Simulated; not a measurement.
**Geometry relaxation, with input and output: SnO**

The run: geometry relaxation of SnO (4 atoms in the cell). Method and program: DFT r2SCAN, scalar-relativistic, plane waves, PAW, no spin polarisation.

The structure derives from a Materials Project entry.

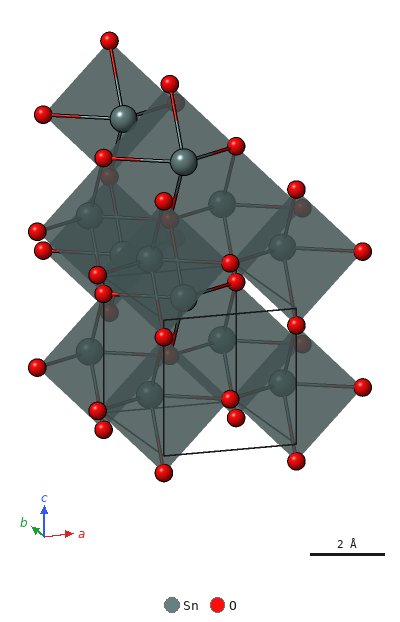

Figure 1. The structure as given in the input (polyhedral view of the cell of the calculation, repeated 1 × 2 × 2, seen slightly off an axis; polyhedra are completed across the faces of the cell).

### Summary

| quantity | value |
| --- | --- |
| outcome | converged |
| space group (tolerance 0.01 Å) | P4/nmm (129) |
| electrons treated | 40 |
| free energy | −13214.6923 eV |
| Fermi energy | 9.833 eV |
| gap on the k-point mesh | 0.36 eV |
| pressure | 0.00 GPa |
| final volume | 71.58 Å³ |
| largest force (length of the vector) at the end | under 0.001 eV/Å |
| final cell | a = 3.809 Å, b = 4.936 Å, c = 3.807 Å, α = 90.00°, β = 90.00°, γ = 90.00° |
| hardware | 1 thread of Intel Xeon @ 2.50GHz (Skylake/Cascade Lake), 192 GiB of memory available, shared host |
| wall time | 1.8 min |
| peak memory | 0.8 GiB |

### Remarks

Warnings of the run: the structure was made exactly symmetric.

### The input
```yaml
crystal:
  lattice:
    - [3.8092991866, 0.0, 0.0]
    - [0.0, 4.9364629936, 0.0]
    - [0.0, 0.0, 3.8066798831]
  atoms:
    - { symbol: Sn, position: [0.0, 0.2323679452, 0.3749971913] }
    - { symbol: Sn, position: [0.5, 0.7676320548, -0.1250028087] }
    - { symbol: O, position: [0.0, 0.9998745138, 0.8750038087] }
    - { symbol: O, position: [0.5, 0.0001254862, 0.3750038087] }
basis:
  ecutwfc: 500
kpoints:
  mp_grid: { grid: [10, 8, 10] }
hamiltonian:
  xc: r2scan
scf:
  occupations: { method: gaussian, width: 0.02 }
output:
  forces: true
  stress: true
  eigenvalues: true
  write_density: true
  write_potential: true
  elf: true
  volumetric_format: npy
relax:
  adjacent_minimum: "off"
  f_tol: 0.005
  max_steps: 80
  cell: { stress_tol: 0.05 }
```

Launched with:
```bash
dft run input.yaml --threads 1 --pin off --max-ram 2560MiB --backend cpu --events-out ev --progress --plain --runs-dir out
```

### The program's output
```
Warning: the atoms were moved onto the symmetric positions of the space group found under crystal.symmetry.tolerance 1.0e-5 (fractional; no operation is sought that the atoms, as they stand in a round, miss by more than twice it, and no atom is moved by as much as it), and the run uses the moved positions. Before a round's move an operation carried an atom to 2.52e-5 Å from where it should land, the largest such distance. Atom 2 (counting from 0) moved farthest, by 1.45e-5 Å; the longest move in fractions of the cell, of whichever atom, is 0.38 of the tolerance, in 1 round. To run the atoms as typed, lower crystal.symmetry.tolerance until the operations that they miss are no longer found, or set crystal.symmetry.detect: false (a key that needs symmetry detection or time reversal refuses this as the deck is read). The positions used, in the order of the run's atom list: position: [0.0, 0.2323679452, 0.375]; position: [0.5, 0.7676320548, -0.12499999999999992]; position: [0.0, 0.9998745138, 0.875]; position: [0.5, 0.0001254862, 0.37500000000000006];
Engine: dft, x86_64-unknown-linux-gnu
Pseudopotentials: kind: paw
Pseudopotential: Sn, paw, valence charge 14, recommended cutoff 500 eV (meta_gga), Sn.paw
Pseudopotential: O, paw, valence charge 6, recommended cutoff 500 eV (meta_gga), O.paw
Functional definition: r2SCAN
  parameter k0 = 0.174
  parameter k1 = 0.065
  parameter a1 = 4.9479
  exchange = r2scan_x(k0 = k0, k1 = k1, a1 = a1)
  correlation = r2scan_c
Crystal: 4 atoms, lattice volume = 71.583 Å³
Basis set: ecut = 500 eV, 1819 PW (Γ), exchange–correlation on 120×160×120 points (64 copies of the dense FFT grid, shifted against one another)
Bands: 24, of which v1, the nominal top of the filled ones, is band 20 counted from 1 (19 counted from 0)
Symmetry: 8 space group operations
Space group: Pmmn (ITA 59), of the structure as read, at distance tolerance 4.2e-5 Å
k-points: 180 of 800
Non-local potential: Sn, projectors of the file, l = 0: 2, l = 1: 2, l = 2: 2, l = 3: 2
Non-local potential: O, projectors of the file, l = 0: 2, l = 1: 2, l = 2: 1
PAW form: soft (Blöchl's): semilocal exchange-correlation on the pseudo side does not see the compensation charge
PAW frozen core: Sn, regenerated for the run's functional (the file was generated under x = pbe(κ = 0.804, μ = 0.2195149727645171), c = pbe(β = 0.06672455060314922))
PAW frozen core: O, regenerated for the run's functional (the file was generated under x = pbe(κ = 0.804, μ = 0.2195149727645171), c = pbe(β = 0.06672455060314922))
PAW one-centre angular grid: Sn, 590 points (default); XC on 249 of its mesh's 2787 points in the sphere
PAW one-centre angular grid: O, 302 points (default); XC on 160 Gauss nodes
Initial density: superposition of atomic densities (neutral atoms: chi_scale 0, normalization atom), corrected by the library's trained network
Initial wavefunctions: pseudopotential atomic-orbital guess
Functional: x = r2scan, c = r2scan; τ floored in thin density (d = 2e-4 eV/Å³)
SCF iter   1: F=—  HF=-13214.612924 eV  |F-HF|=—  |Δ(HF+E_count)|=         —  Δρ=8.14e-3  dr2=4.21e-2  dr2_τ=1.15e-1  ethr=1.77e-3  ⟨swp⟩=6.2  Hψ=20013  notcnv=0
preconditioner: auto → Resta (q_TF=auto, 2.476 Å⁻¹)  ε∞=3.1  [insulator: Δε(μ)=0.350 eV  Ē_g=19.072 eV  σ=0.020 eV  W_gap=1.00  n_scr=18 (ndim 8)  ℏωp=27.8 eV  f_vac=0.025  D(μ)=0.00/eV (n_scr^D=0)  ε∞_Penn≈3.1]
SCF iter   2: F=—  HF=-13214.691666 eV  |F-HF|=—  |Δ(HF+E_count)|=   7.87e-2  Δρ=4.90e-3  dr2=9.99e-3  dr2_τ=8.31e-4  ethr=1.05e-4  ⟨swp⟩=2.5  Hψ=8410  notcnv=0
SCF iter   3: F=—  HF=-13214.692134 eV  |F-HF|=—  |Δ(HF+E_count)|=   4.67e-4  Δρ=1.10e-3  dr2=7.09e-4  dr2_τ=9.33e-5  ethr=2.50e-5  ⟨swp⟩=3.0  Hψ=8427  notcnv=0
SCF iter   4: F=—  HF=-13214.692259 eV  |F-HF|=—  |Δ(HF+E_count)|=   1.25e-4  Δρ=2.74e-4  dr2=5.08e-5  dr2_τ=3.87e-6  ethr=1.77e-6  ⟨swp⟩=2.0  Hψ=5978  notcnv=0
SCF iter   5: F=—  HF=-13214.692272 eV  |F-HF|=—  |Δ(HF+E_count)|=   1.27e-5  Δρ=1.30e-4  dr2=1.26e-5  dr2_τ=7.90e-7  ethr=1.27e-7  ⟨swp⟩=2.0  Hψ=5867  notcnv=0
SCF iter   6: F=—  HF=-13214.692271 eV  |F-HF|=—  |Δ(HF+E_count)|=   4.33e-7  Δρ=3.00e-5  dr2=6.83e-7  dr2_τ=2.03e-8  ethr=3.15e-8  ⟨swp⟩=2.0  Hψ=5720  notcnv=0
SCF iter   7: F=-13214.692271 eV  HF=-13214.692271 eV  |F-HF|=2.06e-8  |Δ(HF+E_count)|=   1.07e-7  Δρ=6.76e-6  dr2=3.19e-8  dr2_τ=1.08e-9  ethr=2.50e-10  ⟨swp⟩=10.7  Hψ=33245  notcnv=0
SCF 1 converged in 7 iterations: F = -13214.692271 eV  dr2 = 3.19e-8
  greatest PAW one-centre occupation: 0.994 electrons in one spin orbital (limit 2), on the Sn atom at site 1 (counted from 0), in its partial waves of l = 2
relax step   1: F+E_penalty+E_count = -13214.69227128 eV  Δ(F+E_penalty+E_count) = +0.000e0 eV  max|allowed force component| = 1.460e-4 eV/Å  Δτ_max = 0.0000 Å  P = -0.003 GPa  Ω = 71.583 Å³  (7 SCF iters, dr2 threshold 1.00e-7 eV, accepted)
Initial density: handed on by an earlier stage of this run
Initial wavefunctions: pseudopotential atomic-orbital guess (no wavefunctions were taken with the density)
iter 1 solved again at ethr=1.13e-7 eV; its pass at ethr=3.10e-3 eV (dr2=4.53e-5 eV) is discarded
SCF iter   1: F=—  HF=-13214.692273 eV  |F-HF|=—  |Δ(HF+E_count)|=         —  Δρ=6.03e-6  dr2=2.71e-8  dr2_τ=8.15e-10  ethr=1.13e-7  ⟨swp⟩=3.2  Hψ=31271  notcnv=0
preconditioner: auto → Resta (q_TF=auto, 2.476 Å⁻¹)  ε∞=3.1  [insulator: Δε(μ)=0.364 eV  Ē_g=19.051 eV  σ=0.020 eV  W_gap=1.00  n_scr=18 (ndim 8)  ℏωp=27.8 eV  f_vac=0.021  D(μ)=0.00/eV (n_scr^D=0)  ε∞_Penn≈3.1]
SCF iter   2: F=—  HF=-13214.692271 eV  |F-HF|=—  |Δ(HF+E_count)|=   1.49e-6  Δρ=3.95e-6  dr2=1.22e-8  dr2_τ=2.06e-10  ethr=6.78e-11  ⟨swp⟩=3.1  Hψ=8664  notcnv=0
SCF iter   3: F=—  HF=-13214.692271 eV  |F-HF|=—  |Δ(HF+E_count)|=   1.54e-8  Δρ=2.01e-6  dr2=3.55e-9  dr2_τ=2.29e-10  ethr=3.05e-11  ⟨swp⟩=2.1  Hψ=5960  notcnv=0
SCF iter   4: F=—  HF=-13214.692271 eV  |F-HF|=—  |Δ(HF+E_count)|=  6.51e-10  Δρ=6.74e-7  dr2=2.44e-10  dr2_τ=5.20e-11  ethr=8.87e-12  ⟨swp⟩=2.0  Hψ=5891  notcnv=0
SCF iter   5: F=—  HF=-13214.692271 eV  |F-HF|=—  |Δ(HF+E_count)|=  9.46e-11  Δρ=3.89e-7  dr2=1.37e-10  dr2_τ=7.93e-12  ethr=1.00e-12  ⟨swp⟩=2.0  Hψ=6111  notcnv=0
SCF iter   6: F=-13214.692271 eV  HF=-13214.692271 eV  |F-HF|=7.28e-12  |Δ(HF+E_count)|=  3.27e-11  Δρ=2.95e-8  dr2=5.06e-13  dr2_τ=2.11e-13  ethr=1.00e-12  ⟨swp⟩=5.7  Hψ=21457  notcnv=0
SCF 2 converged in 6 iterations: F = -13214.692271 eV  dr2 = 5.06e-13
relax step   2: F+E_penalty+E_count = -13214.69227129 eV  Δ(F+E_penalty+E_count) = -9.120e-9 eV  max|allowed force component| = 1.235e-4 eV/Å  Δτ_max = 0.0000 Å  P = -0.003 GPa  Ω = 71.583 Å³  stress off target by 1.16e-2 GPa  SCF on the basis re-selected at this cell (its energy is not comparable with the rows above)  (6 SCF iters)
```

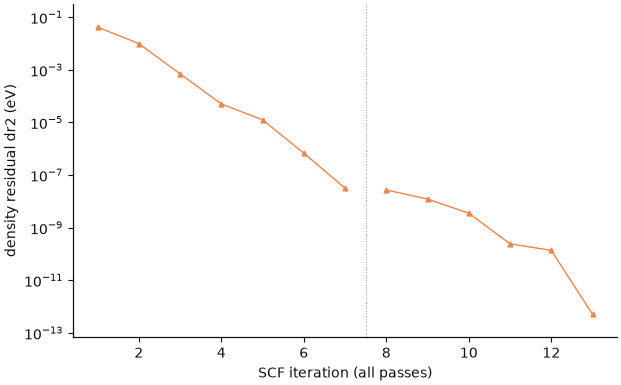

Figure 2. Convergence of the self-consistent field: density residual dr2 against the SCF iteration. The dotted lines part the SCF passes of the relaxation: geometry steps, rejected trials and re-solves on a re-selected basis. The passes take 7 and 6 iterations.

```
basis re-selected at this cell: Δ(F+E_penalty+E_count) = -9.120e-9 eV, ΔP = -0.000 GPa vs the last step (what re-selecting the basis moved, of the pressure what is left beyond the Pulay correction that the steps carried, after the strain that the cell walked since its last selection, with what the two solves' SCF thresholds leave and, on support functions, any second-order correction that the steps lacked; it is no measure of the basis error at this ecutwfc). This SCF's stress stands 1.16e-2 GPa from its target on what of the cell is left free (relax.cell.stress_tol is 5.00e-2 GPa) and its largest allowed force component is 1.24e-4 eV/Å (relax.f_tol is 5.00e-3 eV/Å): within both
SCF converged after 6 iterations
Free energy (F): -13214.692271 eV
Harris-Foulkes:  -13214.692271 eV  (|F-HF|=7.28e-12)
Internal energy: -13214.692271 eV  (E = F + TS)
E sigma→0 (E₀):  -13214.692271 eV
Fermi energy:    9.833048 eV
--- Per-component energies (eV) ---
  E_band       = -224.577418
  E_kinetic    = 726.007700
  E_local      = -2767.293870  (includes V_loc(G=0)·N_el)
  E_nonlocal   = 29.980290
  E_hartree    = 1491.111307
  E_xc         = -896.588485
  E_vxc        = -420.010585  (∫ρ·V_xc dr)
  E_paw        = -8638.950882  (= ΣΔE_a)
  E_vpaw       = -801.867475  (= ΣTr[D̂ρ^β])
  E_aug_tail   = 0.001971  (compensation charges beyond the density's cutoff)
  E_vtau       = 26.381915  (kinetic-family band-sum trace: ∫τ·v_τ [+ j·A + Jᵃ·Aᵃ] dr)
  E_ewald      = -3160.367061
  E_core_change = 1.406758  (= ΣΔE_core)
  E_smearing   = -0.000000  (= −TS)
  E_closure    = 0.000000  (closes the sum)
  Σ components = -13214.692271   (vs F -13214.692271, Δ=0.00e0)
--- Forces (eV/Å), atoms counted from 1 ---
  atom   1  Sn     0.00000000    -0.00012350     0.00000000
  atom   2  Sn    -0.00000000     0.00012350     0.00000000
  atom   3  O     -0.00000000     0.00002572     0.00000000
  atom   4  O      0.00000000    -0.00002572     0.00000000
  max |Σ_I F_I| component: 3.39e-21 eV/Å
--- Stress (GPa, compression-positive) ---
       -0.011612      -0.000000       0.000000
       -0.000000       0.007830      -0.000000
        0.000000      -0.000000      -0.004281
  P = ⅓ Tr σ = -0.0027 GPa (-0.027 kbar)
--- Band table (eV; the first three rows and the last of 180) ---
  k-point 0: bands = ["-13.3197", "-12.7733", "-12.7573", "-12.7572", "-12.7282", "-12.6972", "-12.6772", "-12.6764", "-12.6335", "-12.6334", "-11.8670", "-9.1811", "1.6446", "2.8149", "2.9785", "2.9833", "5.7973", "6.1007", "6.1017", "9.6514", "12.0263", "14.0640", "14.6653", "14.6753"]
  k-point 1: bands = ["-13.3141", "-12.7755", "-12.7556", "-12.7554", "-12.7344", "-12.7292", "-12.6937", "-12.6779", "-12.6354", "-12.6287", "-11.7586", "-9.2298", "1.6077", "2.8317", "3.0335", "3.0450", "5.6447", "6.0114", "6.0165", "9.6273", "12.3282", "13.7199", "14.4794", "14.7318"]
  k-point 2: bands = ["-13.2978", "-12.8756", "-12.7505", "-12.7503", "-12.7454", "-12.7319", "-12.6835", "-12.6813", "-12.6412", "-12.6272", "-11.4930", "-9.3767", "1.5343", "2.8179", "3.1917", "3.2399", "5.3293", "5.7546", "5.8297", "9.3737", "12.9567", "13.0496", "14.7814", "14.8199"]
  k-point 179: bands = ["-13.2231", "-13.2231", "-12.7393", "-12.7393", "-12.7073", "-12.7073", "-12.6614", "-12.6614", "-12.6251", "-12.6251", "-10.0674", "-10.0674", "0.3300", "0.3300", "3.7474", "3.7474", "6.7747", "6.7747", "6.8636", "6.8636", "12.2158", "12.2158", "13.8641", "13.8641"]
--- Relaxed structure (1 steps of the walk, 1 accepted, 1 SCFs on fresh bases) ---
  F+E_penalty+E_count = -13214.69227129 eV   max|allowed force component| = 1.235e-4 eV/Å   (the final SCF, on the basis selected at the relaxed cell)
  cell:  # Å, volume = 71.5826 Å³
    - [3.8092991866, 0.0, 0.0]
    - [0.0, 4.9364629936, 0.0]
    - [0.0, 0.0, 3.8066798831]
  atoms:
    - { symbol: Sn, position: [0.0, 0.2323679452, 0.375] }
    - { symbol: Sn, position: [0.49999999999999994, 0.7676320547999999, -0.1249999999999999] }
    - { symbol: O, position: [0.0, 0.9998745138, 0.8749999999999999] }
    - { symbol: O, position: [0.49999999999999994, 0.0001254862, 0.375] }
```

### Trajectory as extended XYZ (Å, eV, eV/Å), 2 frames, from step=1 to step=2
```
4
Lattice="3.8093 0.0000 0.0000 0.0000 4.9365 0.0000 0.0000 0.0000 3.8067" Properties=species:S:1:pos:R:3:forces:R:3 step=1 energy=-13214.69227 pressure_GPa=-0.00
Sn    0.0000    1.1471    1.4275    0.0000  -0.0001   0.0000
Sn    1.9046    3.7894   -0.4758    0.0000   0.0001   0.0000
O     0.0000    4.9358    3.3308    0.0000   0.0000   0.0000
O     1.9046    0.0006    1.4275    0.0000   0.0000   0.0000
4
Lattice="3.8093 0.0000 0.0000 0.0000 4.9365 0.0000 0.0000 0.0000 3.8067" Properties=species:S:1:pos:R:3:forces:R:3 step=2 energy=-13214.69227 pressure_GPa=-0.00
Sn    0.0000    1.1471    1.4275    0.0000  -0.0001   0.0000
Sn    1.9046    3.7894   -0.4758    0.0000   0.0001   0.0000
O     0.0000    4.9358    3.3308    0.0000   0.0000   0.0000
O     1.9046    0.0006    1.4275    0.0000   0.0000   0.0000
```

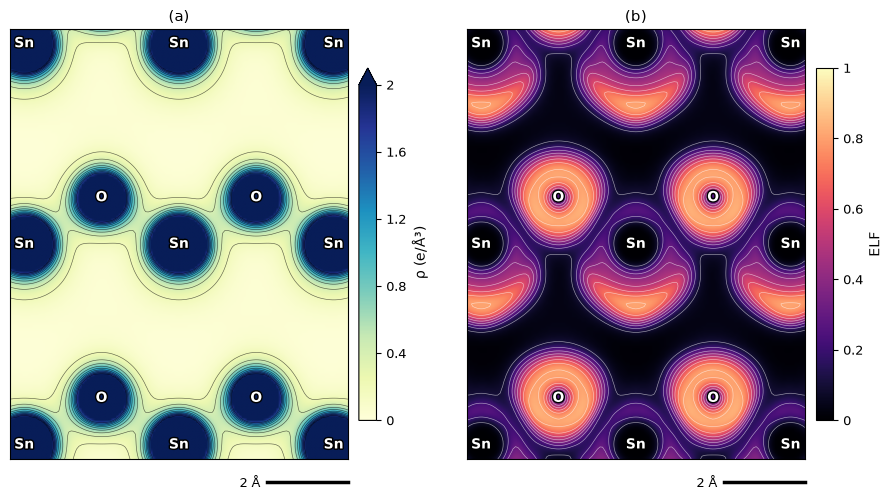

Figure 3. (a) valence electron density; (b) ELF on the (010) plane of the conventional cell. The section cuts through Sn and O sites. Sn–O (2.22 Å): ρ is about 0.46 e/Å³ halfway; the ELF is about 0.20 at the midpoint. Away from the nuclei the density in this plane falls to 0.02 e/Å³ at its lowest. The plotted fields are those of the smooth pseudo-waves, so they aren't physical inside the PAW spheres.

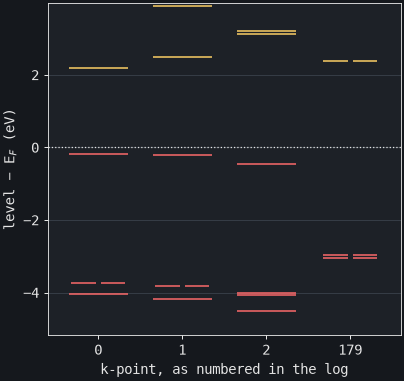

Figure 4. Kohn–Sham levels near the Fermi level (dotted) at the few k-points that the log prints; levels within 0.02 eV of each other stand side by side. Among these points the highest filled and lowest empty levels are 2.37 eV apart; the gap on the full mesh, 0.36 eV, has an edge at a point that isn't printed.
